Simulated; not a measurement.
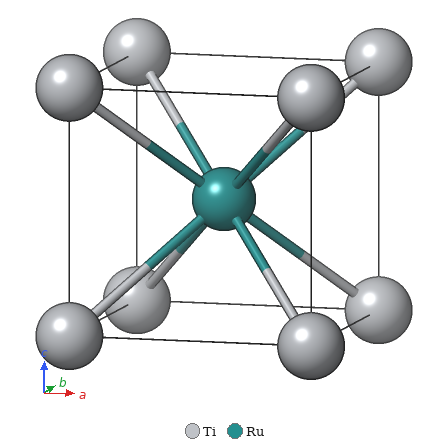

System: TiRu, space group Pm-3m (No. 221). The picture shows the conventional cell.

Structure:
```
Ti Ru
1.0
     3.06957    0.00000    0.00000
     0.00000    3.06957    0.00000
     0.00000    0.00000    3.06957
Ti Ru
1 1
Direct
  0.00000 0.00000 0.00000
  0.50000 0.50000 0.50000
```

Computed with an electronic-structure code: periodic Kohn-Sham DFT of a crystal at fixed atoms, scaled to the stated factor times the given cell; pressure positive in compression. Level: PBEsol.

- method: frozen-core PAW
- relativity: scalar
- k mesh: 11×11×11
- occupations: Fermi–Dirac
- smearing width: 0.05 eV
- wave cutoff: 420 eV
- PAW set: soft_2

V(given) is 14.46 Å³/atom.

Describe the result: the pressure against V/V(given). The V/V(given) takes the values 0.950, 0.975, 1.000, 1.025, 1.050.

The pressure falls from 7.0 GPa at V/V(given) 0.950 to −14.4 GPa at 1.050, and changes sign near 0.977. The volume at zero pressure from a fit of the pressures is 14.1 Å³/atom. The bulk modulus from that fit is 234 GPa.

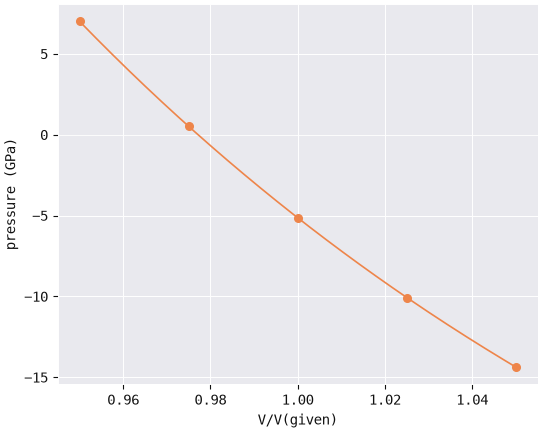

Keep in mind: PAW files made with PBE.

Cost: 5 timed runs behind this (inputs of 2 atoms) needed 3.9 to 17 s of wall time each (median 4.7 s), on one thread (processor not recorded). Launch command: `dft run input.yaml --threads 1 --pin off --max-ram 2048MiB --backend cpu --events-out ev --progress --plain --runs-dir out`. The program was a development build.
